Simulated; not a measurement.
System: TiRh.

Input

```
crystal:
  lattice:
    - [3.2703702116, 0.0, 0.0]
    - [0.0, 2.9900020316, 0.0]
    - [0.0, 0.0, 3.2703702116]
  atoms:
    - { symbol: Ti, position: [0.5, 0.5, 0.5] }
    - { symbol: Rh, position: [0.0, 0.0, 0.0] }
basis:
  ecutwfc: 420
kpoints:
  mp_grid: { grid: [12, 12, 12] }
hamiltonian:
  xc: pbe
scf:
  occupations: { method: gaussian, width: 0.1 }
output:
  forces: true
  stress: true
  eigenvalues: true
  write_density: true
  write_potential: true
  elf: true
  volumetric_format: npy
```

Run with:

```sh
dft run input.yaml --threads 1 --pin off --max-ram 1331MiB --backend cpu --events-out ev --progress --plain --runs-dir out
```

Below, planes, directions and counts refer to the conventional cell (a = 3.27 Å, b = 3.27 Å, c = 2.99 Å, α = 90.00°, β = 90.00°, γ = 90.00°).

Space group P4/mmm; a structure from a database of computed crystals, not necessarily the ambient phase; changed on purpose from its base cell (strained and moved within a subgroup); computed pressure about −10 GPa in this cell; computed without spin polarisation.

These are results of DFT PBE, scalar-relativistic, plane waves, PAW, not measurements.

Q: What will maps of the valence pseudo-density and electron localisation function show?

A: Ti–Rh (2.75 Å): ρ is about 0.28 e/Å³ halfway; the ELF is about 0.30 at the midpoint: no shared electron pair shows on this line.

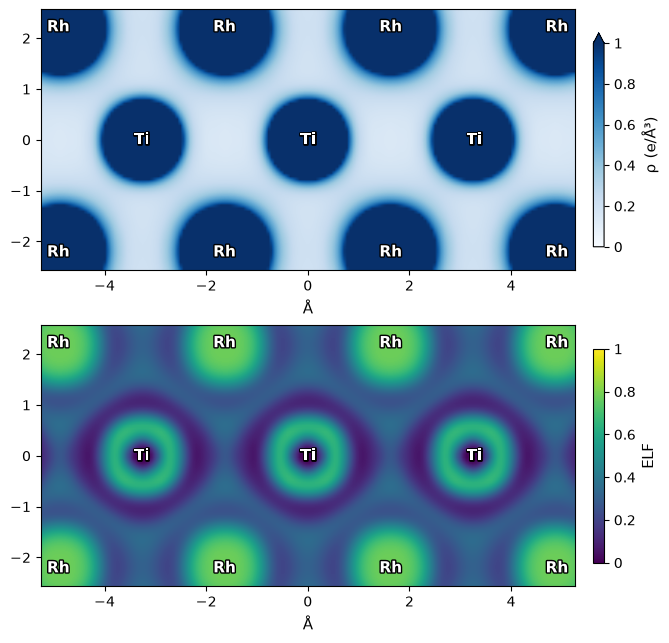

Computed valence pseudo-density and electron localisation function on the (011̄) plane of the conventional cell, in this order. 

The density is the valence pseudo-density of a PAW calculation; it isn't the true density close to the nuclei.

Cost: the PBE single point behind this (2 atoms in its input) took 8 s of wall time on one thread (processor not recorded). The program was a development build.
